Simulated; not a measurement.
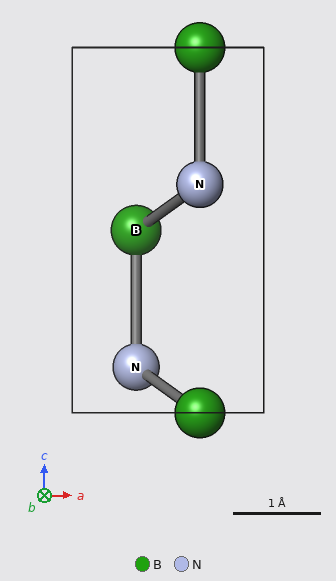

Lattice vibrations of a crystal of BN relaxed at 5 GPa, space group P6₃mc (No. 186), at the zone centre. The picture is a ball-and-stick view of the cell of the calculation, seen along the b axis.

Theory: DFT PBE, scalar-relativistic, plane waves, PAW.

Input
```yaml
crystal:
  lattice:
    - [2.5433023928, 0.0, 0.0]
    - [-1.2716511964, 2.2025644816, 0.0]
    - [0.0, 0.0, 4.2063340361]
  atoms:
    - { symbol: B, position: [0.6666666667, 0.3333333333, 0.9997602446] }
    - { symbol: B, position: [0.3333333333, 0.6666666667, 0.4997602446] }
    - { symbol: "N", position: [0.6666666667, 0.3333333333, 0.6252397554] }
    - { symbol: "N", position: [0.3333333333, 0.6666666667, 0.1252397554] }
basis:
  ecutwfc: 420
kpoints:
  mp_grid: { grid: [12, 12, 6] }
hamiltonian:
  xc: pbe
scf:
  occupations: { method: fixed }
output:
  eigenvalues: true
phonons:
  method: dfpt
  dielectric: true
  rigid_motions: translations
  eigenvectors: true
```

Launched with:
```bash
dft run input.yaml --threads 1 --pin off --max-ram 3072MiB --backend cpu --events-out ev --progress --plain --runs-dir out
```

Frequencies are those without the non-analytic (LO–TO) term.

Question: Give the spectrum at this point.

Answer: The calculation's cell holds 4 atoms, so there are 9 optical modes, in 6 levels. The optical modes span 2E₂ + 2B₁ + A₁ + E₁. No level is unstable.

```tsv
level	symmetry	frequency (cm⁻¹)	activity
1	E₂	473	Raman-active
2	E₂	958	Raman-active
3	B₁	968	silent
4	A₁	1023	infrared- and Raman-active
5	E₁	1057	infrared- and Raman-active
6	B₁	1119	silent
```

The modes drawn as arrows (one member of each degenerate set):

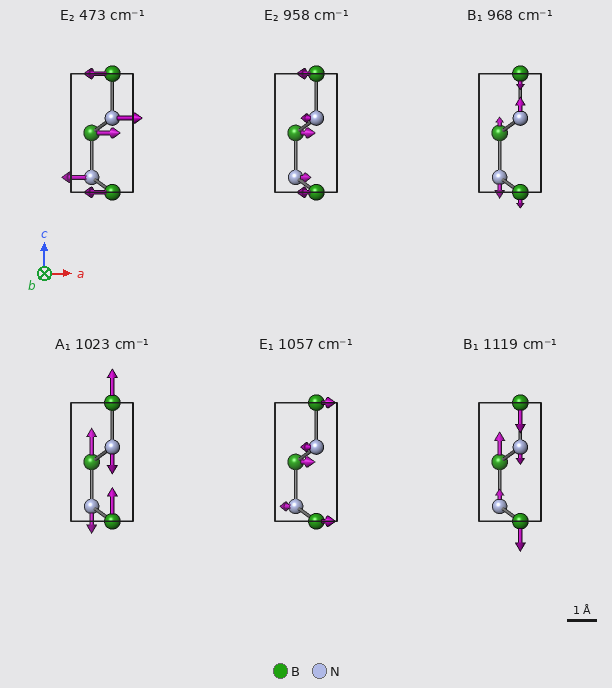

Time and hardware: the PBE phonon run behind this needed 70 s of wall time on one thread of AMD EPYC 7R43 (Zen 3), with a peak memory of 0.66 GiB. The host was shared, so the time is rough. The program was a development build.
